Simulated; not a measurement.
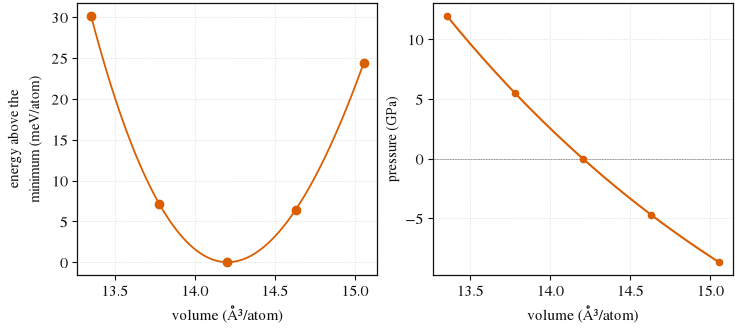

The plot gives the computed energy above the minimum and pressure against volume for ZrPbO₃, space group Pm-3m (No. 221).

Starting cell:
```yaml
crystal:
  lattice:
    - [4.14129, 0.00000, 0.00000]
    - [0.00000, 4.14129, 0.00000]
    - [0.00000, 0.00000, 4.14129]
  atoms:
    - { symbol: Zr, position: [0.00000, 0.00000, 0.00000] }
    - { symbol: Pb, position: [0.50000, 0.50000, 0.50000] }
    - { symbol: O, position: [0.50000, 0.00000, 0.00000] }
    - { symbol: O, position: [0.00000, 0.00000, 0.50000] }
    - { symbol: O, position: [0.00000, 0.50000, 0.00000] }
```

How it was computed, with an electronic-structure code: third-order Birch-Murnaghan fit to density functional energies at scaled volumes of the given relaxed cell, shape and atoms relaxed at each volume (as far as symmetry leaves them free); energies count from the fitted minimum; plane waves with PAW datasets, Γ-centred k mesh. Level: PBEsol, no spin polarisation.

wave cutoff 420 eV; k mesh 6×6×6; occupations Gaussian; smearing width 0.02 eV.

### How stiff is the solid, and where is its volume at rest?

A third-order Birch–Murnaghan fit gives V0 = 14.21 Å³/atom, B0 = 170 GPa and B′ = 4.2.

### Read off the course of the pressure.

It falls from 12.00 GPa at volume 13.353 Å³/atom to −8.69 GPa at 15.057 Å³/atom, and changes sign near 14.21 Å³/atom.

The computed values:

```csv
volume (Å³/atom),energy above the minimum (meV/atom),pressure (GPa)
13.353,30.2,12.00
13.779,7.2,5.52
14.205,0.0,0.00
14.631,6.4,-4.70
15.057,24.4,-8.69
```

Wall time of the runs with 5 atoms in the input, where recorded: PBEsol single point (4 runs), 1.3 to 1.7 s each on one thread of Intel Xeon 6975P-C (Granite Rapids); PBEsol cell relaxation, 6.2 s on 4 threads of Arm Neoverse V1. Launch command of the longest: `dft run input.yaml --threads 4 --pin off --max-ram 9216MiB --backend cpu --events-out ev --progress --plain --runs-dir out`. This isn't a like-for-like benchmark. The hosts were shared, and the program was a development build.
